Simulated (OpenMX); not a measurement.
# A series of single points on YAs

System: YAs (Fm-3m, 2 atoms in the cell).
Method: Kohn-Sham DFT of a periodic cell, PBE, OpenMX 2013 PBE set, no spin polarisation (OpenMX 3.8.5).

The 7 runs differ only in the geometry, by an even scaling of the cell at fixed fractional positions. The structure derives from an entry of the Crystallography Open Database.

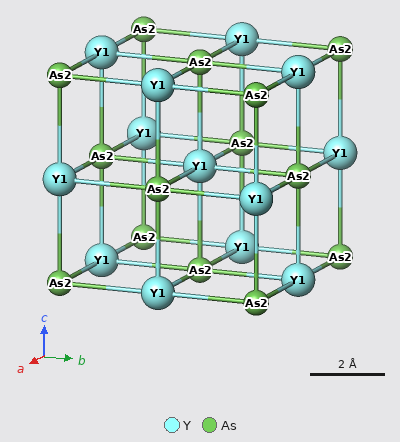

Figure 1. The structure of run 4 (ball-and-stick view of the cell 4 times as large as that of the calculation, set on its symmetry axes, seen slightly off an axis; atoms are numbered from 1 in the order of the input).

### Input of run 4
```
System.CurrrentDirectory             ./
System.Name                          YAs
DATA.PATH                            ./DFT_DATA13
level.of.stdout                      1
level.of.fileout                     0
Species.Number                       2
<Definition.of.Atomic.Species
  Y   Y8.0-s3p2d2            Y_PBE13
  As  As7.0-s3p2d2           As_PBE13
Definition.of.Atomic.Species>

Atoms.Number                         2
Atoms.SpeciesAndCoordinates.Unit     FRAC
<Atoms.SpeciesAndCoordinates
    1  Y     0.5000000000    0.5000000000    0.5000000000   5.500  5.500
    2  As    0.0000000000    0.0000000000    0.0000000000   7.500  7.500
Atoms.SpeciesAndCoordinates>

Atoms.UnitVectors.Unit               Ang
<Atoms.UnitVectors
     0.0000000000    2.9050000000    2.9050000000
     2.9050000000    0.0000000000    2.9050000000
     2.9050000000    2.9050000000    0.0000000000
Atoms.UnitVectors>

scf.XcType                           GGA-PBE
scf.SpinPolarization                 off
scf.ElectronicTemperature            580.226
scf.energycutoff                     500.0
scf.maxIter                          100
scf.EigenvalueSolver                 band
scf.Kgrid                            9 9 9
scf.Mixing.Type                      rmm-diisk
scf.Init.Mixing.Weight               0.05
scf.Min.Mixing.Weight                0.001
scf.Max.Mixing.Weight                0.3
scf.Mixing.History                   25
scf.Mixing.StartPulay                8
scf.criterion                        1.0e-8
scf.stress.tensor                    on
MD.Type                              nomd
```

Command:
```bash
openmx YAs.dat -nt 1 > YAs.std
```

Run 2 has the same physical settings and fractional positions; its lattice vectors (Å) are:
```
   0.000000    2.865738    2.865738
   2.865738    0.000000    2.865738
   2.865738    2.865738    0.000000
```

### Results, with one run withheld

```tsv
run	volume per atom (Å³)	free energy per atom, from the lowest run given (meV)
1	23.044	34.45
2	23.535	?
3	24.025	6.71
4	24.515	0.72
5	25.006	0.00
6	25.496	3.68
7	25.986	10.98
```

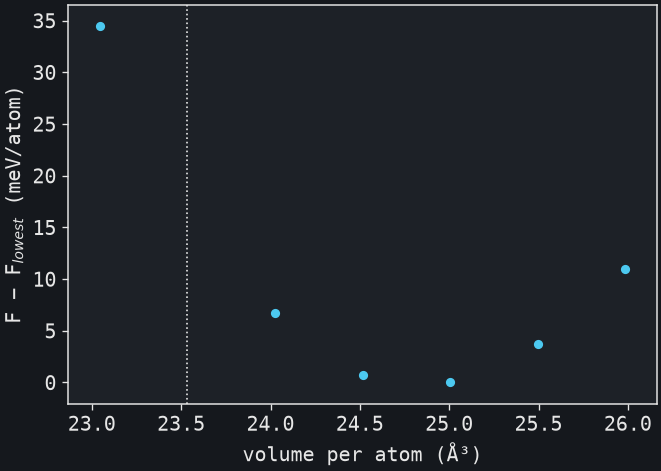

Figure 2. Free energy per atom of the runs given; the dotted line marks run 2.

Fit the runs given and predict run 2.

A cubic polynomial in V^(−2/3) (the Birch–Murnaghan form), fitted to the 6 runs given, misses them by at most 0.17 meV per atom. With x = V^(−2/3) − 0.11808 Å⁻², it reads F = 0.20757 + 1238.2 x + 9.4514e+05 x² − 5.7279e+05 x³ (meV per atom). At run 2 it gives 17.58 meV per atom, and the run itself gives 17.52. The fit has its minimum at 24.852 Å³ per atom, where V d²F/dV² gives 74.8 GPa: the bulk modulus at this level, since symmetry fixes the shape and the positions.

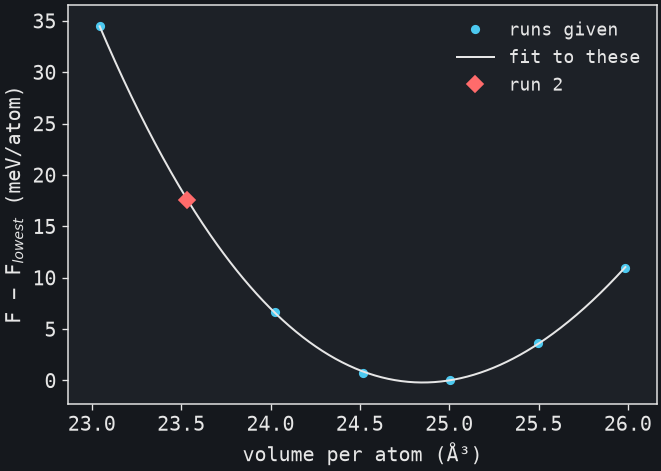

Figure 3. The fit and the withheld run.

### Some lines of the output (run 2)
```
[...]
  Cell_Volume =    317.640701309547 (Bohr^3)
        Total energy (Hartree) at MD = 1
   kloop=0
   kloop=1
   kloop=364
```

Notes: Points of doubt noted for this run: few d functions beyond semicore. With a small basis of atomic orbitals these values can differ much from converged plane-wave results.

Time and hardware: 7 timed runs behind this (PBE single point; inputs of 2 atoms) needed 92 s to 1.8 min of wall time each (median 99 s), on one thread of Arm Neoverse V1. The hosts were shared with other jobs, which can slow a run.
